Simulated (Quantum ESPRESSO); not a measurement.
Single-point calculation, with input and output: ZnS (part 1 of 2)

ZnS (P6₃mc, 4 atoms in the cell), computed with Kohn-Sham DFT of a periodic cell, PBEsol, GBRV 1.5 PBEsol, no spin polarisation (Quantum ESPRESSO 7.5).

The structure derives from an entry of the Crystallography Open Database. The volume is scaled by 1.06.

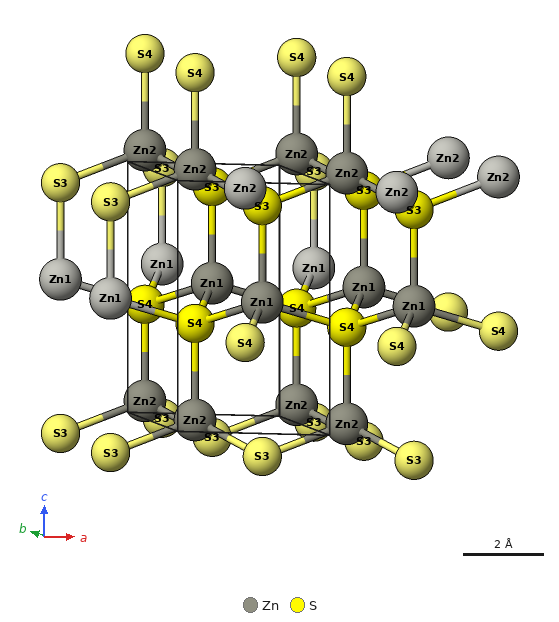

The input geometry (ball-and-stick view of the cell of the calculation, repeated 2 × 2 × 1, seen slightly off an axis; neighbours outside the cell are drawn fainter; atoms are numbered from 1 in the order of the input). An atom can appear more than once, as a periodic image. Near neighbours in the periodic cell (some may lie outside the picture): Zn has 4 S at 2.36 to 2.45 Å; S has 4 Zn at 2.36 to 2.45 Å.

**Key numbers**

| quantity | value |
| --- | --- |
| outcome | converged |
| space group (tolerance 0.01 Å) | P6₃mc (186) |
| electrons treated | 52 |
| free energy | −13207.5510 eV |
| Fermi energy | 6.900 eV |
| gap on the k-point mesh | 1.84 eV |
| pressure | −4.96 GPa |
| hardware | 2 threads of Arm Neoverse V2, 24 GiB of memory available, shared host |
| wall time | 46 s (CPU time 91 s) |
| peak memory | 0.5 GiB |

**The input**
```
&CONTROL
  calculation = 'scf'
  prefix = 'pwscf'
  outdir = './tmp'
  pseudo_dir = './pseudo'
  tstress = .true.
  disk_io = 'nowf'
/
&SYSTEM
  ibrav = 0
  nat = 4
  ntyp = 2
  ecutwfc = 56
  ecutrho = 448
  nbnd = 36
  occupations = 'smearing'
  smearing = 'fd'
  degauss = 0.00367493
/
&ELECTRONS
  conv_thr = 8d-10
  electron_maxstep = 120
  mixing_beta = 0.5
/
ATOMIC_SPECIES
Zn    65.3800 zn_pbesol_v1.uspp.F.UPF
S     32.0600 s_pbesol_v1.4.uspp.F.UPF
CELL_PARAMETERS angstrom
   3.8857444663    0.0000000000    0.0000000000
  -1.9428722331    3.3651534204    0.0000000000
   0.0000000000    0.0000000000    6.3562663350
ATOMIC_POSITIONS crystal
Zn     0.6666666667    0.3333333333    0.5000000000
Zn     0.3333333333    0.6666666667    0.0000000000
S      0.6666666667    0.3333333333    0.8850000000
S      0.3333333333    0.6666666667    0.3850000000
K_POINTS automatic
8 8 5 0 0 0
```

Launched with:
```bash
OMP_NUM_THREADS=1 mpirun -n 2 pw.x -nk 2 -in pw.in > pw.out
```

**Log**
```
This program is part of the open-source Quantum ESPRESSO suite
     for quantum simulation of materials; please cite
         "P. Giannozzi et al., J. Phys.:Condens. Matter 21 395502 (2009);
         "P. Giannozzi et al., J. Phys.:Condens. Matter 29 465901 (2017);
         "P. Giannozzi et al., J. Chem. Phys. 152 154105 (2020);
          URL
     in publications or presentations arising from this work. More details at

     Message from routine setup:
     using ibrav=0 with symmetry is DISCOURAGED, use correct ibrav instead

     K-points division:     npool     =       2
     Subspace diagonalization in iterative solution of the eigenvalue problem:
     a serial algorithm will be used

     G-vector sticks info
     --------------------
     sticks:   dense  smooth     PW     G-vecs:    dense   smooth      PW
     Sum        1663     847    241                89811    31899    4963

     Using Slab Decomposition

     bravais-lattice index     =            0
     lattice parameter (alat)  =       7.3430  a.u.
     unit-cell volume          =     560.8901 (a.u.)^3
     number of atoms/cell      =            4
     number of atomic types    =            2
     number of electrons       =        52.00
     number of Kohn-Sham states=           36
     kinetic-energy cutoff     =      56.0000  Ry
     charge density cutoff     =     448.0000  Ry
     scf convergence threshold =      8.0E-10
     mixing beta               =       0.5000
     number of iterations used =            8  plain     mixing
     Exchange-correlation= SLA  PW   PSX  PSC
                           (   1   4  10   8   0   0   0)

     celldm(1)=   7.342993  celldm(2)=   0.000000  celldm(3)=   0.000000
     celldm(4)=   0.000000  celldm(5)=   0.000000  celldm(6)=   0.000000

     crystal axes: (cart. coord. in units of alat)
               a(1) = (   1.000000   0.000000   0.000000 )
               a(2) = (  -0.500000   0.866025   0.000000 )
               a(3) = (   0.000000   0.000000   1.635791 )

     reciprocal axes: (cart. coord. in units 2 pi/alat)
               b(1) = (  1.000000  0.577350 -0.000000 )
               b(2) = (  0.000000  1.154701  0.000000 )
               b(3) = (  0.000000 -0.000000  0.611325 )

     PseudoPot. # 1 for Zn read from file:
     zn_pbesol_v1.uspp.F.UPF
     Pseudo is Ultrasoft, Zval = 20.0
     Generated by new atomic code, or converted to UPF format
     Using radial grid of  943 points,  6 beta functions with:
                l(1) =   0
                l(2) =   0
                l(3) =   1
                l(4) =   1
                l(5) =   2
                l(6) =   2
     Q(r) pseudized with  8 coefficients,  rinner =    1.100   1.100   1.100
                                                       1.100   1.100

     PseudoPot. # 2 for S  read from file:
     s_pbesol_v1.4.uspp.F.UPF
     Pseudo is Ultrasoft + core correction, Zval =  6.0
     Generated by new atomic code, or converted to UPF format
     Using radial grid of  907 points,  6 beta functions with:
                l(1) =   0
                l(2) =   0
                l(3) =   1
                l(4) =   1
                l(5) =   2
                l(6) =   2
     Q(r) pseudized with  8 coefficients,  rinner =    1.300   1.300   1.300
                                                       1.300   1.300

     atomic species   valence    mass     pseudopotential
     Zn               20.00    65.38000     Zn( 1.00)
     S                 6.00    32.06000     S ( 1.00)

     12 Sym. Ops. (no inversion) found ( 6 have fractional translation)

   Cartesian axes

     site n.     atom                  positions (alat units)
         1        Zn     tau(   1) = (   0.5000000   0.2886751   0.8178956  )
         2        Zn     tau(   2) = (  -0.0000000   0.5773503   0.0000000  )
         3        S      tau(   3) = (   0.5000000   0.2886751   1.4476752  )
         4        S      tau(   4) = (  -0.0000000   0.5773503   0.6297796  )

     number of k points=    30  Fermi-Dirac smearing, width (Ry)=  0.0037
                       cart. coord. in units 2pi/alat
        k(    1) = (   0.0000000   0.0000000   0.0000000), wk =   0.0062500
        k(    2) = (   0.0000000   0.0000000   0.1222650), wk =   0.0125000
        k(    3) = (   0.0000000   0.0000000   0.2445300), wk =   0.0125000
        k(    4) = (   0.0000000   0.1443376   0.0000000), wk =   0.0375000
        k(    5) = (   0.0000000   0.1443376   0.1222650), wk =   0.0750000
        k(    6) = (   0.0000000   0.1443376   0.2445300), wk =   0.0750000
        k(    7) = (   0.0000000   0.2886751   0.0000000), wk =   0.0375000
        k(    8) = (   0.0000000   0.2886751   0.1222650), wk =   0.0750000
        k(    9) = (   0.0000000   0.2886751   0.2445300), wk =   0.0750000
        k(   10) = (   0.0000000   0.4330127   0.0000000), wk =   0.0375000
        k(   11) = (   0.0000000   0.4330127   0.1222650), wk =   0.0750000
        k(   12) = (   0.0000000   0.4330127   0.2445300), wk =   0.0750000
        k(   13) = (   0.0000000  -0.5773503   0.0000000), wk =   0.0187500
        k(   14) = (   0.0000000  -0.5773503   0.1222650), wk =   0.0375000
        k(   15) = (   0.0000000  -0.5773503   0.2445300), wk =   0.0375000
        k(   16) = (   0.1250000   0.2165064   0.0000000), wk =   0.0375000
        k(   17) = (   0.1250000   0.2165064   0.1222650), wk =   0.0750000
        k(   18) = (   0.1250000   0.2165064   0.2445300), wk =   0.0750000
        k(   19) = (   0.1250000   0.3608439   0.0000000), wk =   0.0750000
        k(   20) = (   0.1250000   0.3608439   0.1222650), wk =   0.1500000
        k(   21) = (   0.1250000   0.3608439   0.2445300), wk =   0.1500000
        k(   22) = (   0.1250000   0.5051815   0.0000000), wk =   0.0750000
        k(   23) = (   0.1250000   0.5051815   0.1222650), wk =   0.1500000
        k(   24) = (   0.1250000   0.5051815   0.2445300), wk =   0.1500000
        k(   25) = (   0.2500000   0.4330127   0.0000000), wk =   0.0375000
        k(   26) = (   0.2500000   0.4330127   0.1222650), wk =   0.0750000
        k(   27) = (   0.2500000   0.4330127   0.2445300), wk =   0.0750000
        k(   28) = (   0.2500000   0.5773503   0.0000000), wk =   0.0375000
        k(   29) = (   0.2500000   0.5773503   0.1222650), wk =   0.0750000
        k(   30) = (   0.2500000   0.5773503   0.2445300), wk =   0.0750000

     Dense  grid:    89811 G-vectors     FFT dimensions: (  50,  50,  90)

     Smooth grid:    31899 G-vectors     FFT dimensions: (  36,  36,  60)

     Initial potential from superposition of free atoms

     starting charge      51.9997, renormalised to      52.0000
     Starting wfcs are   34 randomized atomic wfcs +    2 random wfcs

     Self-consistent Calculation

     iteration #  1     ecut=    56.00 Ry     beta= 0.50
     Davidson diagonalization with overlap
     ethr =  1.00E-02,  avg # of iterations =  4.4

     Threshold (ethr) on eigenvalues was too large:
     Diagonalizing with lowered threshold

     Davidson diagonalization with overlap
     ethr =  3.84E-04,  avg # of iterations =  2.0

     total energy              =    -970.68099018 Ry
     estimated scf accuracy    <       0.19355721 Ry

     iteration #  2     ecut=    56.00 Ry     beta= 0.50
     Davidson diagonalization with overlap
     ethr =  3.72E-04,  avg # of iterations =  2.0

     total energy              =    -970.72732791 Ry
     estimated scf accuracy    <       0.04953171 Ry

     iteration #  3     ecut=    56.00 Ry     beta= 0.50
     Davidson diagonalization with overlap
     ethr =  9.53E-05,  avg # of iterations =  2.1

     total energy              =    -970.73686879 Ry
     estimated scf accuracy    <       0.00333086 Ry

     iteration #  4     ecut=    56.00 Ry     beta= 0.50
     Davidson diagonalization with overlap
     ethr =  6.41E-06,  avg # of iterations =  5.8

     total energy              =    -970.73705256 Ry
     estimated scf accuracy    <       0.00050170 Ry

     iteration #  5     ecut=    56.00 Ry     beta= 0.50
     Davidson diagonalization with overlap
     ethr =  9.65E-07,  avg # of iterations =  2.2

     total energy              =    -970.73708805 Ry
     estimated scf accuracy    <       0.00000362 Ry

     iteration #  6     ecut=    56.00 Ry     beta= 0.50
     Davidson diagonalization with overlap
     ethr =  6.96E-09,  avg # of iterations =  5.9

     total energy              =    -970.73709338 Ry
     estimated scf accuracy    <       0.00000260 Ry

     iteration #  7     ecut=    56.00 Ry     beta= 0.50
     Davidson diagonalization with overlap
     ethr =  5.00E-09,  avg # of iterations =  2.0

     total energy              =    -970.73709362 Ry
     estimated scf accuracy    <       0.00000015 Ry

     iteration #  8     ecut=    56.00 Ry     beta= 0.50
     Davidson diagonalization with overlap
     ethr =  2.86E-10,  avg # of iterations =  2.0

     total energy              =    -970.73709366 Ry
     estimated scf accuracy    <       0.00000003 Ry

     iteration #  9     ecut=    56.00 Ry     beta= 0.50
     Davidson diagonalization with overlap
     ethr =  5.25E-11,  avg # of iterations =  2.0

     total energy              =    -970.73709366 Ry
     estimated scf accuracy    <          8.8E-10 Ry

     iteration # 10     ecut=    56.00 Ry     beta= 0.50
     Davidson diagonalization with overlap
     ethr =  1.68E-12,  avg # of iterations =  2.7

     End of self-consistent calculation

          k = 0.0000 0.0000 0.0000 (  3995 PWs)   bands (ev):

  -118.5157-118.5157 -72.8485 -72.8484 -72.8455 -72.8455 -72.8455 -72.8455
    -6.8685  -6.0302  -0.2417  -0.2417  -0.1846  -0.1846  -0.1750   0.1777
     0.1777   0.2470   0.2470   0.3985   1.0797   5.1504   5.1504   5.9311
     5.9311   5.9578   7.7991   8.7163  12.1641  12.1641  12.4558  13.4179
    13.4179  14.7869  15.8837  15.8837

          k = 0.0000 0.0000 0.1223 (  3947 PWs)   bands (ev):

  -118.5157-118.5157 -72.8484 -72.8484 -72.8455 -72.8455 -72.8455 -72.8455
    -6.7988  -6.1229  -0.2382  -0.2382  -0.1921  -0.1921  -0.1768   0.1420
     0.1859   0.1859   0.2420   0.2420   1.6348   5.1789   5.2197   5.2197
     5.8507   5.8507   8.4740   8.8171  12.1710  12.2175  12.2175  13.2054
    13.2054  14.2144  16.2340  16.2341

          k = 0.0000 0.0000 0.2445 (  3964 PWs)   bands (ev):

  -118.5157-118.5157 -72.8484 -72.8484 -72.8455 -72.8455 -72.8455 -72.8455
    -6.6075  -6.3507  -0.2272  -0.2272  -0.2096  -0.2096  -0.1632  -0.0798
     0.2058   0.2058   0.2272   0.2272   2.6745   3.9107   5.4060   5.4060
     5.6465   5.6465   9.0657   9.1379  12.1313  12.4152  12.4152  12.7793
    12.7793  13.0451  17.1723  17.2649

          k = 0.0000 0.1443 0.0000 (  3957 PWs)   bands (ev):

  -118.5157-118.5157 -72.8485 -72.8483 -72.8455 -72.8455 -72.8455 -72.8455
    -6.7708  -5.9746  -0.2463  -0.2193  -0.1762  -0.1560  -0.1517   0.1654
     0.1761   0.2036   0.2506   0.4333   1.2166   4.3811   4.9219   5.0437
     5.7964   5.8393   8.6079   9.4118  11.7477  12.4814  12.6589  13.2397
    13.8669  14.2669  15.0826  15.6098

          k = 0.0000 0.1443 0.1223 (  3977 PWs)   bands (ev):
```
